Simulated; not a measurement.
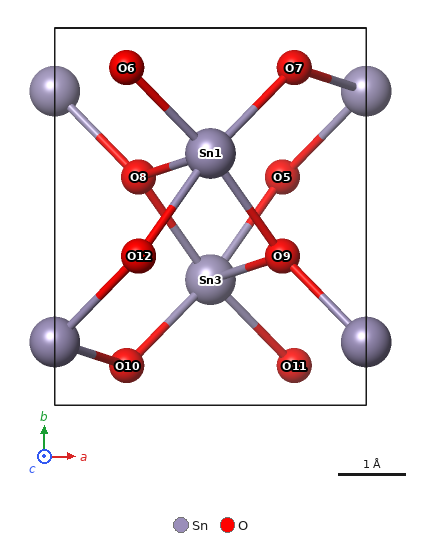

*The input geometry (ball-and-stick view of the cell of the calculation, along the c axis; atoms are numbered from 1 in the order of the input). An atom can appear more than once, as a periodic image.*

Near neighbours in the periodic cell (some may lie outside the picture): Sn has 6 O at 2.02 to 2.09 Å; O has 3 Sn at 2.02 to 2.09 Å.

**SnO$_{2}$: phonon calculation (part 1 of 2)**

- system: SnO$_{2}$ (Pbcn, 12 atoms in the cell)
- method: DFT LDA, scalar-relativistic, plane waves, PAW, no spin polarisation

The structure derives from a Materials Project entry. It belongs to a series of runs on one base structure; here: phonon dispersion, density of states and thermodynamics. Figures and captions count atoms from 1; the log counts them from 0 in places.

### Input
```yaml
crystal:
  lattice:
    - [4.7034078914, 0.0, 0.0]
    - [0.0, 5.694974954, 0.0]
    - [0.0, 0.0, 5.2042382149]
  atoms:
    - { symbol: Sn, position: [0.5, 0.6673127826, 0.75] }
    - { symbol: Sn, position: [0.0, 0.8326872174, 0.25] }
    - { symbol: Sn, position: [0.5, 0.3326872174, 0.25] }
    - { symbol: Sn, position: [0.0, 0.1673127826, 0.75] }
    - { symbol: O, position: [0.7310009885, 0.6049075045, 0.0776503303] }
    - { symbol: O, position: [0.2310009885, 0.8950924955, 0.9223496697] }
    - { symbol: O, position: [0.7689990115, 0.8950924955, 0.5776503303] }
    - { symbol: O, position: [0.2689990115, 0.6049075045, 0.4223496697] }
    - { symbol: O, position: [0.7310009885, 0.3950924955, 0.5776503303] }
    - { symbol: O, position: [0.2310009885, 0.1049075045, 0.4223496697] }
    - { symbol: O, position: [0.7689990115, 0.1049075045, 0.0776503303] }
    - { symbol: O, position: [0.2689990115, 0.3950924955, 0.9223496697] }
basis:
  ecutwfc: 420
kpoints:
  mp_grid: { grid: [6, 6, 6] }
hamiltonian:
  xc: lda
scf:
  occupations: { method: fixed }
output:
  eigenvalues: true
phonons:
  method: dfpt
  dielectric: true
  rigid_motions: translations
  qmesh: [2, 2, 2]
  temperatures: { t_max: 1000, t_step: 100 }
  qpath:
    path:
      - [[0.0, 0.0, 0.0], [0.5, 0.0, 0.0], [0.5, 0.5, 0.0], [0.0, 0.5, 0.0], [0.0, 0.0, 0.0], [0.0, 0.0, 0.5], [0.5, 0.0, 0.5], [0.5, 0.5, 0.5], [0.0, 0.5, 0.5], [0.0, 0.0, 0.5]]
      - [[0.5, 0.0, 0.0], [0.5, 0.0, 0.5]]
      - [[0.0, 0.5, 0.0], [0.0, 0.5, 0.5]]
      - [[0.5, 0.5, 0.0], [0.5, 0.5, 0.5]]
    npoints: 8
```

Run on 4 threads of AMD EPYC (Zen 5), 32 GiB of memory available, shared host.

Launch command:
```bash
dft run input.yaml --threads 4 --pin off --max-ram 12288MiB --backend cpu --events-out ev --progress --plain --runs-dir out
```

### The program's output
```
Warning: phonons: the dynamical matrix that this run interpolates holds no multipole term above the dipole-dipole one, and a site of this crystal is no centre of inversion, so its interpolated transverse optical and acoustic branches and sound speeds can stay off near Gamma, and the density of states and the thermodynamics with them. What a run solves at a wave vector of phonons.qpoints, Gamma apart, where the deck admits one, is free of this, and under fd what a larger phonons.supercell samples
Engine: dft, x86_64-unknown-linux-gnu
Pseudopotentials: kind: paw
Pseudopotential: Sn, paw, valence charge 14, recommended cutoff 420 eV (normal), Sn.paw
Pseudopotential: O, paw, valence charge 6, recommended cutoff 420 eV (normal), O.paw
Functional definition: SPW92
  exchange = slater_x
  correlation = pw_c
Crystal: 12 atoms, lattice volume = 139.400 Å³
Basis set: ecut = 420 eV, 2709 PW (Γ), exchange–correlation on 64×80×72 points (8 copies of the dense FFT grid, shifted against one another)
Bands: 64, of which v1, the nominal top of the filled ones, is band 52 counted from 1 (51 counted from 0)
Symmetry: 8 space group operations
k-points: 112 of 216 (irreducible under 1 space group operation, time reversal used)
Non-local potential: Sn, projectors of the file, l = 0: 2, l = 1: 2, l = 2: 2, l = 3: 2
Non-local potential: O, projectors of the file, l = 0: 2, l = 1: 2, l = 2: 1
PAW form: soft (Blöchl's): semilocal exchange-correlation on the pseudo side does not see the compensation charge
PAW frozen core: Sn, regenerated for the run's functional, and the local potential with it (the file was generated under x = pbe(κ = 0.804, μ = 0.2195149727645171), c = pbe(β = 0.06672455060314922))
PAW frozen core: O, regenerated for the run's functional, and the local potential with it (the file was generated under x = pbe(κ = 0.804, μ = 0.2195149727645171), c = pbe(β = 0.06672455060314922))
PAW one-centre angular grid: Sn, 590 points (default); XC on 64 Gauss nodes
PAW one-centre angular grid: O, 110 points (default); XC on 64 Gauss nodes
Initial density: superposition of atomic densities (neutral atoms: chi_scale 0, normalization atom), corrected by the library's trained network
Initial wavefunctions: pseudopotential atomic-orbital guess
Functional: x = slater, c = lda
SCF iter   1: F=—  HF=-27960.707663 eV  |F-HF|=—  |Δ(HF+E_count)|=         —  Δρ=1.92e-2  dr2=4.27e-1  ethr=1.77e-3  ⟨swp⟩=4.2  Hψ=25613  notcnv=0  defer=1104
preconditioner: auto → Resta (q_TF=auto, 2.598 Å⁻¹)  ε∞=3.7  [insulator: Δε(μ)=1.348 eV  Ē_g=19.451 eV  n_scr=38 (ndim 8)  ℏωp=32.1 eV  f_vac=0.027  ε∞_Penn≈3.7]
SCF iter   2: F=—  HF=-27960.586275 eV  |F-HF|=—  |Δ(HF+E_count)|=   1.21e-1  Δρ=4.99e-3  dr2=1.39e-2  ethr=4.11e-4  ⟨swp⟩=2.0  Hψ=10409  notcnv=0  defer=1108
SCF iter   3: F=—  HF=-27960.582055 eV  |F-HF|=—  |Δ(HF+E_count)|=   4.22e-3  Δρ=2.17e-3  dr2=3.29e-3  ethr=1.34e-5  ⟨swp⟩=2.0  Hψ=12356  notcnv=0  defer=1110
SCF iter   4: F=—  HF=-27960.581028 eV  |F-HF|=—  |Δ(HF+E_count)|=   1.03e-3  Δρ=3.90e-4  dr2=1.76e-4  ethr=3.16e-6  ⟨swp⟩=3.0  Hψ=10966  notcnv=0  defer=1104
SCF iter   5: F=—  HF=-27960.581016 eV  |F-HF|=—  |Δ(HF+E_count)|=   1.17e-5  Δρ=8.58e-5  dr2=8.53e-6  ethr=1.69e-7  ⟨swp⟩=2.6  Hψ=9191  notcnv=0  defer=875
SCF iter   6: F=—  HF=-27960.581020 eV  |F-HF|=—  |Δ(HF+E_count)|=   3.29e-6  Δρ=1.79e-5  dr2=3.14e-7  ethr=8.20e-9  ⟨swp⟩=2.2  Hψ=9238  notcnv=0  defer=870
SCF iter   7: F=—  HF=-27960.581020 eV  |F-HF|=—  |Δ(HF+E_count)|=   4.23e-8  Δρ=2.91e-6  dr2=1.16e-8  ethr=3.02e-10  ⟨swp⟩=2.0  Hψ=12108  notcnv=0  defer=870
SCF iter   8: F=—  HF=-27960.581020 eV  |F-HF|=—  |Δ(HF+E_count)|=   2.80e-9  Δρ=1.03e-6  dr2=1.29e-9  ethr=1.12e-11  ⟨swp⟩=2.0  Hψ=11093  notcnv=0  defer=870
SCF iter   9: F=-27960.581020 eV  HF=-27960.581020 eV  |F-HF|=3.64e-12  |Δ(HF+E_count)|=  1.78e-10  Δρ=1.47e-7  dr2=2.30e-11  ethr=1.00e-12  ⟨swp⟩=14.6  Hψ=54412  notcnv=0
SCF 1 converged in 9 iterations: F = -27960.581020 eV  dr2 = 2.30e-11
  greatest PAW one-centre occupation: 0.997 electrons in one spin orbital (limit 2), on the Sn atom at site 2 (counted from 0), in its partial waves of l = 2
DFPT response loops at Γ: preconditioner auto → Resta (q_TF=auto, 2.598 Å⁻¹)  ε∞=6.3 (no band partly filled); β = 1.00, the filter's whole step (`scf.mixing.beta` (0.50) is not read by the response loops at its default; to damp them type it under 1.00, their step now; it binds the ground state too); Broyden in place of MSR1
── the response to a field inside a basis, on 8×8×8 k-points: an SCF that follows is theirs, and a resumed run solves both again ──
Bands: 53, of which v1, the nominal top of the filled ones, is band 52 counted from 1 (51 counted from 0)
k-points: 64 of 512
Initial density: handed on by an earlier stage of this run
Initial wavefunctions: pseudopotential atomic-orbital guess (no wavefunctions were taken with the density)
Eigensolver: Dense (64 Hₖ)
SCF iter   1: F=—  HF=-27960.376256 eV  |F-HF|=—  |Δ(HF+E_count)|=         —  Δρ=6.97e-4  dr2=1.87e-4  ethr=1.00e-1
preconditioner: auto → Resta (q_TF=auto, 2.598 Å⁻¹)  ε∞=5.3  [insulator: Δε(μ)=1.833 eV  Ē_g=15.463 eV  n_scr=38 (ndim 8)  ℏωp=32.1 eV  f_vac=0.022  ε∞_Penn≈5.3]
SCF iter   2: F=—  HF=-27960.376275 eV  |F-HF|=—  |Δ(HF+E_count)|=   1.92e-5  Δρ=3.29e-4  dr2=3.61e-5  ethr=1.80e-7
SCF iter   3: F=—  HF=-27960.376293 eV  |F-HF|=—  |Δ(HF+E_count)|=   1.79e-5  Δρ=1.16e-4  dr2=5.60e-6  ethr=3.47e-8
SCF iter   4: F=—  HF=-27960.376295 eV  |F-HF|=—  |Δ(HF+E_count)|=   2.09e-6  Δρ=1.24e-5  dr2=2.03e-7  ethr=5.39e-9
SCF iter   5: F=-27960.376295 eV  HF=-27960.376295 eV  |F-HF|=3.71e-9  |Δ(HF+E_count)|=   3.10e-8  Δρ=4.32e-6  dr2=1.94e-8  ethr=1.95e-10
SCF 1 converged in 5 iterations: F = -27960.376295 eV  dr2 = 1.94e-8
  greatest PAW one-centre occupation: 0.997 electrons in one spin orbital (limit 2), on the Sn atom at site 3 (counted from 0), in its partial waves of l = 2
DFPT response loops at Γ: preconditioner auto → Resta (q_TF=auto, 2.598 Å⁻¹)  ε∞=5.7 (no band partly filled); β = 1.00, the filter's whole step (`scf.mixing.beta` (0.50) is not read by the response loops at its default; to damp them type it under 1.00, their step now; it binds the ground state too); Broyden in place of MSR1
WARN: field response: ε∞ stands inside a basis, on 8×8×8 points; the force constants stand on the 6×6×6 k-mesh, whose period is 11.81 times the interband length at k = (0.0000, 0.0000, 0.0000), direct gap 1.505 eV, under 14: take them and everything formed from them as unconverged, and compare with a denser kpoints.mp_grid
NSCF: frozen V_eff on 64 k-points
NSCF: frozen V_eff on 224 k-points
DFPT response loops at q = (0, 0, -0.5) (fractional): preconditioner auto → Resta (q_TF=auto, 2.598 Å⁻¹)  ε∞=6.3 (no band partly filled); β = 1.00, the filter's whole step (`scf.mixing.beta` (0.50) is not read by the response loops at its default; to damp them type it under 1.00, their step now; it binds the ground state too); Broyden in place of MSR1
NSCF: frozen V_eff on 224 k-points
DFPT response loops at q = (0, -0.5, 0) (fractional): mixed as the last ones told, above
NSCF: frozen V_eff on 224 k-points
DFPT response loops at q = (0, -0.5, -0.5) (fractional): mixed as the last ones told, above
NSCF: frozen V_eff on 224 k-points
DFPT response loops at q = (-0.5, 0, 0) (fractional): mixed as the last ones told, above
NSCF: frozen V_eff on 224 k-points
DFPT response loops at q = (-0.5, 0, -0.5) (fractional): mixed as the last ones told, above
NSCF: frozen V_eff on 224 k-points
DFPT response loops at q = (-0.5, -0.5, 0) (fractional): mixed as the last ones told, above
NSCF: frozen V_eff on 224 k-points
DFPT response loops at q = (-0.5, -0.5, -0.5) (fractional): mixed as the last ones told, above
SCF converged after 9 iterations
Free energy (F): -27960.581020 eV
Harris-Foulkes:  -27960.581020 eV  (|F-HF|=3.64e-12)
Internal energy: -27960.581020 eV  (E = F + TS)
E sigma→0 (E₀):  -27960.581020 eV
Fermi energy:    9.239290 eV
--- Per-component energies (eV) ---
  E_band       = -217.208153
  E_kinetic    = 2163.587109
  E_local      = -5495.349739  (includes V_loc(G=0)·N_el)
  E_nonlocal   = 301.963283
  E_hartree    = 2865.648997
  E_xc         = -2084.642293
  E_vxc        = -1129.680195  (∫ρ·V_xc dr)
  E_paw        = -17205.122202  (= ΣΔE_a)
  E_vpaw       = -1789.046626  (= ΣTr[D̂ρ^β])
  E_aug_tail   = 0.020006  (compensation charges beyond the density's cutoff)
  E_ewald      = -8509.161146
  E_core_change = 2.474965  (= ΣΔE_core)
  E_smearing   = -0.000000  (= −TS)
  E_closure    = -0.000000  (closes the sum)
  Σ components = -27960.581020   (vs F -27960.581020, Δ=0.00e0)
--- Band table (eV; the first three rows and the last of 112) ---
  k-point 0: bands = ["-11.3211", "-11.1864", "-11.0967", "-10.7856", "-10.6457", "-10.4850", "-10.3697", "-10.3552", "-10.3115", "-10.2662", "-10.2480", "-10.2361", "-10.2050", "-10.1995", "-10.1571", "-10.1447", "-10.1383", "-10.1341", "-10.1209", "-10.1019", "-9.3824", "-7.5658", "-7.3030", "-7.2191", "-6.9070", "-5.6705", "-5.6090", "-5.4449", "1.2884", "2.2972", "2.4553", "4.0042", "4.3988", "4.7179", "4.9706", "6.2157", "6.2194", "6.3052", "6.4099", "7.0313", "7.1953", "7.1995", "7.7757", "7.8574", "8.1111", "8.3359", "8.6375", "8.6401", "8.6575", "9.0685", "9.1142", "9.2393", "10.7438", "15.4784", "15.5215", "16.0107", "16.2206", "17.1657", "17.9378", "19.2798", "19.3238", "19.4017", "20.0067", "20.4266"]
  k-point 1: bands = ["-11.2731", "-11.2296", "-11.1768", "-10.6730", "-10.5731", "-10.4773", "-10.4478", "-10.3623", "-10.3132", "-10.2660", "-10.2479", "-10.2400", "-10.2297", "-10.2054", "-10.1830", "-10.1411", "-10.1241", "-10.1204", "-10.1190", "-10.1078", "-9.2934", "-7.7368", "-7.2530", "-7.1446", "-6.9963", "-5.6164", "-5.5791", "-5.5335", "1.3479", "2.3102", "2.5343", "4.1487", "4.6277", "4.7871", "4.8827", "5.5550", "5.9643", "6.2002", "6.6831", "6.9420", "7.0151", "7.7373", "7.7951", "7.9142", "8.0839", "8.2605", "8.5153", "8.6077", "8.6399", "9.0689", "9.1171", "9.1504", "11.3988", "15.3551", "15.4688", "16.0471", "16.4180", "17.1506", "17.4748", "18.6819", "19.2829", "19.5577", "19.9001", "20.4485"]
  k-point 2: bands = ["-11.2958", "-11.2764", "-11.1336", "-10.6653", "-10.4930", "-10.4549", "-10.4348", "-10.3867", "-10.3170", "-10.2799", "-10.2619", "-10.2539", "-10.2144", "-10.2068", "-10.2047", "-10.1549", "-10.1259", "-10.1223", "-10.1142", "-10.1083", "-9.0308", "-8.1494", "-7.3083", "-7.1719", "-6.7457", "-5.8145", "-5.5265", "-5.5197", "1.5141", "2.0307", "3.2220", "4.3487", "4.6810", "4.9462", "5.1574", "5.2045", "5.4386", "5.5841", "6.0370", "7.1934", "7.2205", "7.3840", "8.0408", "8.1244", "8.1916", "8.3500", "8.5136", "8.5345", "8.7748", "9.0694", "9.0859", "9.1103", "12.5990", "14.7665", "15.4349", "15.6871", "16.9704", "17.3339", "17.4112", "17.6835", "18.5050", "19.6829", "20.3645", "20.6228"]
  k-point 111: bands = ["-11.1260", "-11.1260", "-11.1260", "-11.1260", "-10.5177", "-10.5177", "-10.5177", "-10.5177", "-10.2930", "-10.2930", "-10.2930", "-10.2930", "-10.1581", "-10.1581", "-10.1581", "-10.1581", "-10.1215", "-10.1215", "-10.1215", "-10.1215", "-7.5085", "-7.5085", "-7.5085", "-7.5085", "-6.3982", "-6.3982", "-6.3982", "-6.3982", "3.0096", "3.0096", "3.0096", "3.0096", "5.2300", "5.2300", "5.2300", "5.2300", "5.9143", "5.9143", "5.9143", "5.9143", "7.6254", "7.6254", "7.6254", "7.6254", "8.1858", "8.1858", "8.1858", "8.1858", "8.8632", "8.8632", "8.8632", "8.8632", "14.7352", "14.7352", "14.7352", "14.7352", "17.8805", "17.8805", "17.8805", "17.8805", "20.1211", "20.1211", "20.1211", "20.1211"]
```

The LDA phonon run behind this took 10 min of wall time on 4 threads of AMD EPYC 9R45 (Zen 5). The machine was shared, and the program was a development build.
